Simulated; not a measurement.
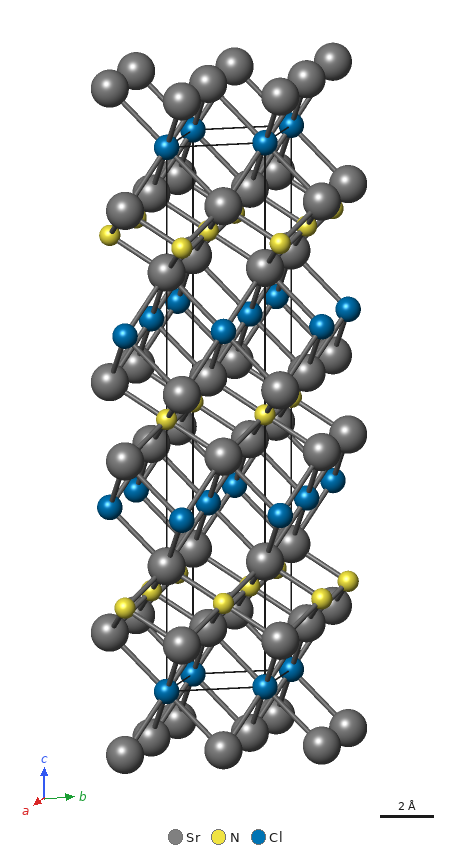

A ball-and-stick rendering, viewed slightly off an axis. One conventional unit cell is framed, with atoms on its boundary repeated. Bonded atoms from the next cells complete the picture.

Sr₂NCl, space group R-3m (No. 166), a = 3.889 Å, b = 3.889 Å, c = 21.102 Å, α = 90.00°, β = 90.00°, γ = 120.00°. Origin of the cell: a structure as deposited in the Crystallography Open Database. Earlier steps of the study may have refined or changed the cell and positions. An electronic-structure calculation with the program was run on it.

This one geometry was computed with an electronic-structure code (DFT, plane waves, PAW) at six levels of theory: PBE with spin-orbit coupling, HSE06, LDA, PBE0, PBE and r2SCAN. It was relaxed beforehand with r2SCAN.

> Which level gives the highest pressure at this volume, and what does that say about its equilibrium volume?

Highest: PBE with spin-orbit coupling (1.0 GPa) and PBE (1.0 GPa), which points to the largest equilibrium volume. Lowest, with the smallest volume: LDA (-3.7 GPa). Levels within 0.5 GPa of each other can't be told apart.

> How does the band gap change with the level of theory?

LDA: a gap of 1.79 eV, direct; PBE with spin-orbit coupling: a gap of 1.89 eV, direct; PBE: a gap of 1.91 eV, direct; r2SCAN: a gap of 2.21 eV, direct; HSE06: a gap of 2.92 eV, direct; PBE0: a gap of 3.64 eV, direct.

> Collect the results in a table.

| level | cutoff (eV) | k-mesh of the run's cell | gap (eV) | pressure (GPa) |
| --- | --- | --- | --- | --- |
| PBE with spin-orbit coupling | 420 | 8×8×8 | 1.89 | 1.0 |
| HSE06 | 420 | 6×6×6 | 2.92 | -0.1 |
| LDA | 420 | 8×8×8 | 1.79 | -3.7 |
| PBE0 | 420 | 6×6×6 | 3.64 | -0.1 |
| PBE | 420 | 8×8×8 | 1.91 | 1.0 |
| r2SCAN | 500 | 8×8×8 | 2.21 | 0.0 |

Gaps are taken on the k-mesh, the band path or extra points of each run.

Time and hardware: 6 timed runs behind this (inputs of 4 atoms) took 3.5 s to 2.9 min of wall time each (median 20 s), on 2 threads of Arm Neoverse V2. Among them: LDA single point, 3.5 s; PBE band structure, 4.8 s; r2SCAN single point, 10 s; PBE0 single point, 2.9 min; HSE06 single point, 2.9 min. Launch command: `dft run input.yaml --threads 2 --pin off --max-ram 2211MiB --backend cpu --events-out ev --progress --plain --runs-dir out`. The times give a sense of scale, and aren't a controlled comparison. The hosts were shared, so the times are rough. The program was a development build.
